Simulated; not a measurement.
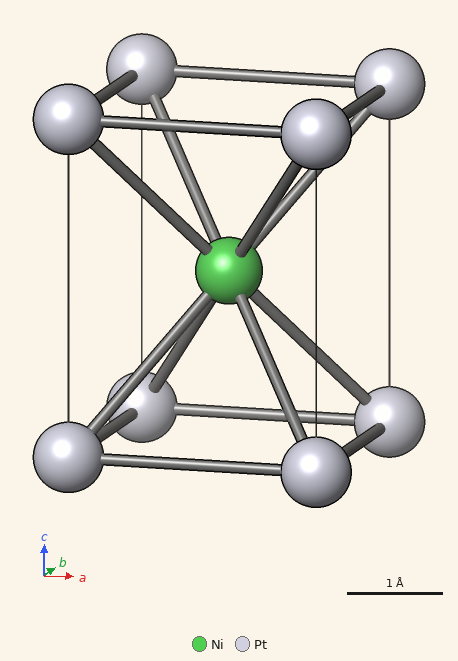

Normal modes of solid NiPt, at the zone centre. Style: ball-and-stick. Shown: the cell of the calculation, slightly off an axis.

The calculation used DFT PBE, scalar-relativistic, plane waves, PAW. (plane-wave cutoff 420 eV; k-point mesh 16 × 16 × 12; occupations gaussian; smearing width 0.2 eV; collinear spin)

The frequencies depend somewhat on the k-mesh and the smearing.

Which optical modes does it have, at what frequencies, and is it stable there?

The calculation's cell holds 2 atoms, so there are 3 optical modes, in 2 levels. The optical modes span E_u + A₂u. No level is unstable.

```json
{"level": "1", "symmetry": "E_u", "frequency (cm⁻¹)": "171", "activity": "infrared-active"}
{"level": "2", "symmetry": "A₂u", "frequency (cm⁻¹)": "231", "activity": "infrared-active"}
```

In this calculation the crystal has no gap, so free carriers would screen its infrared response.

The modes drawn as arrows (one member of each degenerate set):

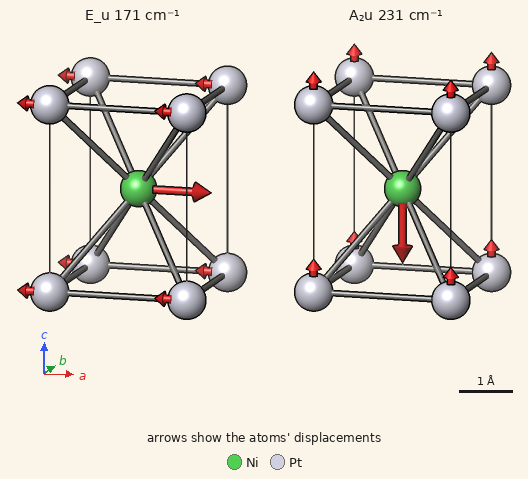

The PBE phonon run behind this needed 8.1 min (wall time) on one thread (processor not recorded). The program was a development build.
